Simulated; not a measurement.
System: CdF₂, space group Fm-3m (No. 225).

Starting cell:
```cif
data_structure
_symmetry_space_group_name_H-M 'P 1'
_symmetry_Int_Tables_number 1
_cell_length_a 3.8759
_cell_length_b 3.8759
_cell_length_c 3.8759
_cell_angle_alpha 60.000
_cell_angle_beta 60.000
_cell_angle_gamma 60.000
_cell_volume 41.17
loop_
_atom_site_label
_atom_site_type_symbol
_atom_site_fract_x
_atom_site_fract_y
_atom_site_fract_z
_atom_site_occupancy
Cd1 Cd 0.00000 0.00000 0.00000 1
F1 F 0.25000 0.25000 0.25000 1
F2 F 0.75000 0.75000 0.75000 1
```

Calculation: volume, enthalpy and cell of a crystal along a series of hydrostatic pressures at zero temperature, keeping its symmetry; changes are against the given cell; the k mesh follows the cell and the gap; plane waves with PAW datasets, Γ-centred k mesh. Level: PBE, no spin polarisation.

- wave cutoff: 420 eV
- occupations: Gaussian
- k mesh at zero pressure: 8×8×8
- smearing width at zero pressure: 0.02 eV

What does the calculation give for the volume change and band gap against applied pressure? The applied pressure takes the values −3, 0, 3, 8, 15, 30, 60 GPa.

The volume change falls from 3.49 % at applied pressure −3 GPa to −26.44 % at 60 GPa. The band gap stays open and runs from 2.794 eV at applied pressure −3 GPa to 4.051 eV at 60 GPa.

```tsv
applied pressure (GPa)	volume change (%)	band gap (eV)
-3	3.49	2.794
0	0.00	2.915
3	-2.94	3.022
8	-6.94	3.175
15	-11.36	3.352
30	-18.04	3.642
60	-26.44	4.051
```

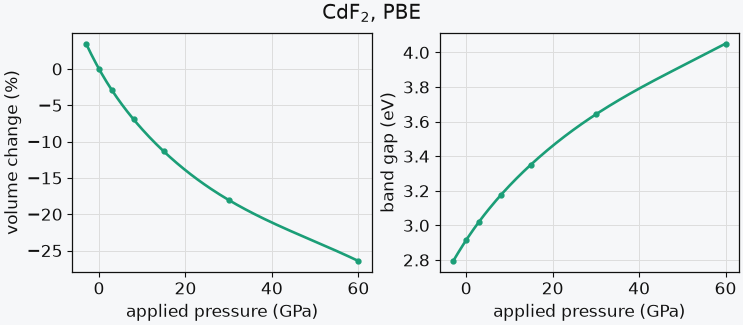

Run times: 7 timed runs behind this (inputs of 3 atoms) needed 3.8 to 7.8 s of wall time each (median 4.8 s), on one thread of Arm Neoverse V1 or Intel Xeon 6975P-C (Granite Rapids). Of these: PBE cell relaxation, 7.2 s. Launch command: `dft run input.yaml --threads 1 --pin off --max-ram 2560MiB --backend cpu --events-out ev --progress --plain --runs-dir out`. The hosts were shared with other jobs. The program was a development build.
